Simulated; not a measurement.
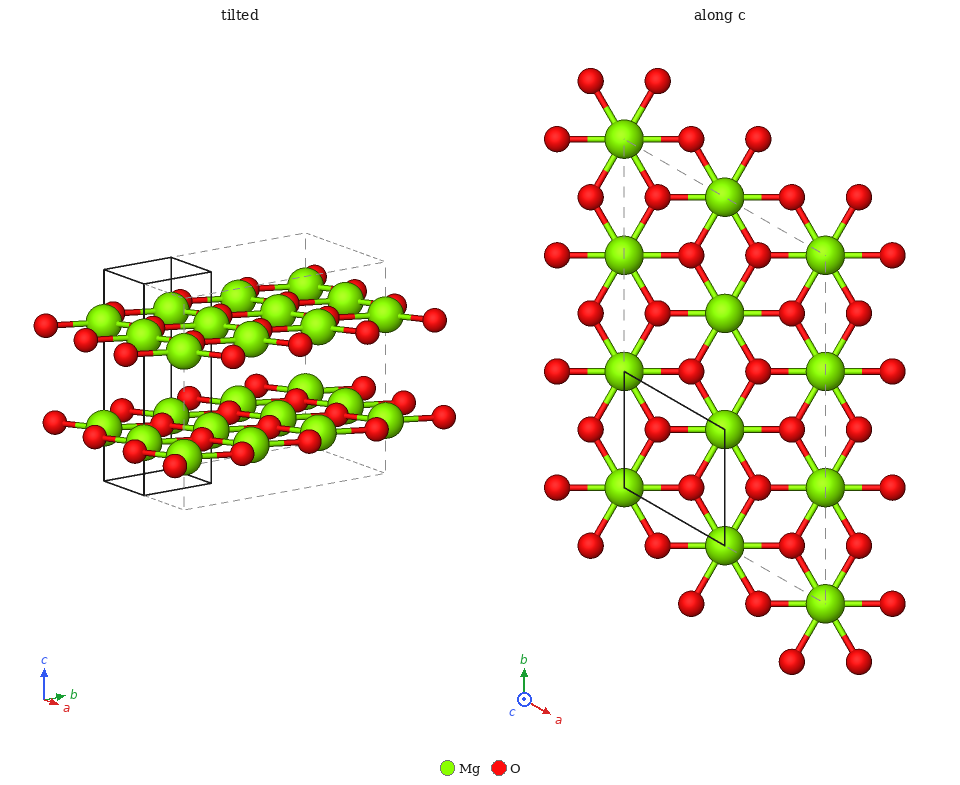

A ball-and-stick rendering, viewed slightly off an axis and along the c axis. The picture spans 2×3×1 cells, one conventional unit cell being drawn with solid lines. Some neighbours outside the box are added.

- Its composition is MgO.
- The structure has P6_3/mmc (No. 194) symmetry and a primitive hexagonal lattice.
- Atoms per cell: 4 (2 Mg, 2 O).
- Mg is linked to three O in a trigonal planar arrangement. O bonds to three Mg in a trigonal planar arrangement.
- The contacts within bonding distance build MgO layers parallel to (001).

It goes back to a structure listed in the Materials Project, with elements exchanged, so it need not be a known form of the compound. The cell was then strained or its atoms displaced on purpose. An electronic-structure calculation with the program was run on it.

At this level of theory the cell isn't at rest (stretched, at -10 GPa), so its distances can differ from those at equilibrium, the more so the softer the solid.

Timing: the PBEsol single point behind this (4 atoms in its input) took 2 s of wall time on one thread (processor not recorded). The program was a development build.
